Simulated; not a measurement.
The coordinates of a crystal:

```cif
data_structure
_symmetry_space_group_name_H-M 'P 1'
_symmetry_Int_Tables_number 1
_cell_length_a 3.4277
_cell_length_b 3.4277
_cell_length_c 8.7567
_cell_angle_alpha 90.000
_cell_angle_beta 90.000
_cell_angle_gamma 120.000
_cell_volume 89.10
loop_
_atom_site_label
_atom_site_type_symbol
_atom_site_fract_x
_atom_site_fract_y
_atom_site_fract_z
_atom_site_occupancy
P1 P 0.33333 0.66667 0.88320 1
P2 P 0.00000 0.00000 0.78346 1
P3 P 0.00000 0.00000 0.21654 1
P4 P 0.66667 0.33333 0.11680 1
P5 P 0.66667 0.33333 0.54987 1
P6 P 0.33333 0.66667 0.45013 1
```

Q: Say what kind of structure these coordinates give.

A: The element is phosphorus. The atoms follow space group R-3m (No. 166); the Bravais lattice is rhombohedral (trigonal R). Among the common structure types it is α-arsenic (A7) type. The cell holds six atoms. P is linked to three P in a trigonal pyramidal arrangement at 2.16 Å. The contacts within bonding distance build P layers parallel to (001).

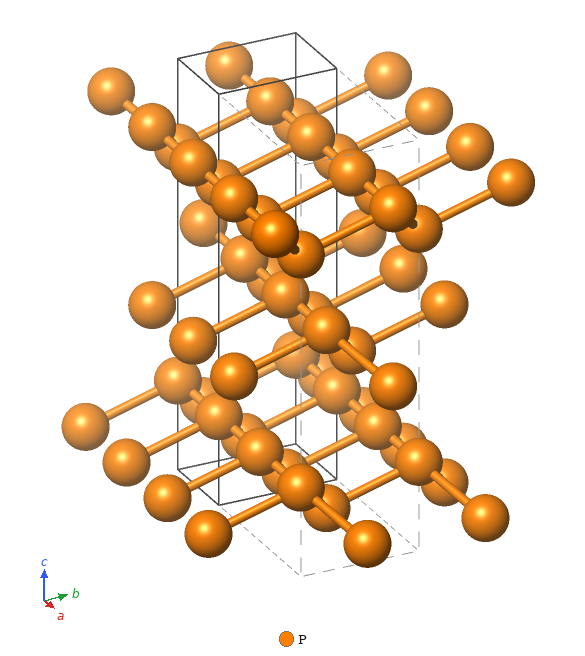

Structure drawing (ball-and-stick), viewed slightly off an axis. The solid box is one conventional unit cell, and 3×1×1 cells are shown. Atoms just outside the outline that bond to atoms inside are added.

The model was built from a structure listed in the Materials Project. The cell was then strained or its atoms displaced on purpose. A calculation with the program used it as input.

At this level of theory the cell isn't at rest (compressed, at 9 GPa and forces up to 2.5 eV/Å), so its distances can differ from those at equilibrium, the more so the softer the solid.

The PBE+D3(BJ) single point behind this (2 atoms in its input) took 64 s on 2 threads of Intel Xeon at 2.5 GHz (Skylake/Cascade Lake), with a peak memory of 0.66 GiB. The command was `dft run input.yaml --threads 2 --pin off --max-ram 5120MiB --backend cpu --events-out ev --progress --plain --runs-dir out`. The host was shared with other jobs. The program was a development build.
